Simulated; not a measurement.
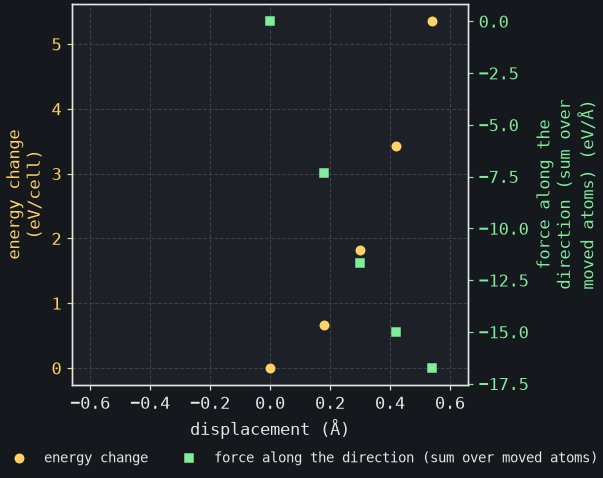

The plot gives the computed energy change and force along the direction (sum over moved atoms) against displacement for SiO₂, space group P6_222 (No. 180).

The given structure:
```xyz
9
Lattice="5.1049 0.0000 0.0000 -2.5524 4.4210 0.0000 0.0000 0.0000 5.5847" Properties=species:S:1:pos:R:3 pbc="T T T"
Si    2.5524    0.0000    0.0000
Si    1.2762    2.2105    1.8616
Si   -1.2762    2.2105    3.7231
O     1.5924    0.9194    0.9308
O     0.0000    1.8388    2.7923
O     3.5124    0.9194    4.6539
O     0.9600    3.5016    0.9308
O     2.5524    2.5822    2.7923
O    -0.9600    3.5016    4.6539
```

How it was computed, with an electronic-structure code: one atom of a crystal moved along a line, all else fixed, by plane-wave density functional theory with PAW datasets, free energies less that of the undisturbed cell; scalar-relativistic. Level: PBE, no spin polarisation.

- wave cutoff: 420 eV
- k mesh: 6×6×4
- occupations: Gaussian
- smearing width: 0.05 eV
- k shift: (0, 0, 0) (mesh steps)
- start: relaxed
- moved atom: 1
- direction: (1, 0, 0) (Cartesian unit vector)

The points at displacement −0.48, −0.24, 0.12, 0.36 and 0.6 follow from computed ones by symmetry.

The points at displacement −0.60 Å, −0.48 Å, −0.36 Å, −0.24 Å, −0.12 Å, 0.12 Å, 0.24 Å, 0.36 Å, 0.48 Å and 0.60 Å are left out of the plot. What values does the calculation give there?

```json
{"displacement (Å)": "-0.60", "energy change (eV/cell)": "6.36", "force along the direction (sum over moved atoms) (eV/Å)": "16.9"}
{"displacement (Å)": "-0.48", "energy change (eV/cell)": "4.36", "force along the direction (sum over moved atoms) (eV/Å)": "16.1"}
{"displacement (Å)": "-0.36", "energy change (eV/cell)": "2.57", "force along the direction (sum over moved atoms) (eV/Å)": "13.5"}
{"displacement (Å)": "-0.24", "energy change (eV/cell)": "1.18", "force along the direction (sum over moved atoms) (eV/Å)": "9.6"}
{"displacement (Å)": "-0.12", "energy change (eV/cell)": "0.30", "force along the direction (sum over moved atoms) (eV/Å)": "5.0"}
{"displacement (Å)": "0.12", "energy change (eV/cell)": "0.30", "force along the direction (sum over moved atoms) (eV/Å)": "-5.0"}
{"displacement (Å)": "0.24", "energy change (eV/cell)": "1.18", "force along the direction (sum over moved atoms) (eV/Å)": "-9.6"}
{"displacement (Å)": "0.36", "energy change (eV/cell)": "2.57", "force along the direction (sum over moved atoms) (eV/Å)": "-13.5"}
{"displacement (Å)": "0.48", "energy change (eV/cell)": "4.36", "force along the direction (sum over moved atoms) (eV/Å)": "-16.1"}
{"displacement (Å)": "0.60", "energy change (eV/cell)": "6.36", "force along the direction (sum over moved atoms) (eV/Å)": "-16.9"}
```

Cost: 10 of the runs behind this (PBE single point; inputs of 9 atoms) took 5.2 to 14 s of wall time each (median 9.3 s), on 2 threads of Arm Neoverse V1. Launch command: `dft run input.yaml --threads 2 --pin off --max-ram 5120MiB --backend cpu --events-out ev --progress --plain --runs-dir out`. The hosts were shared with other jobs. The program was a development build.
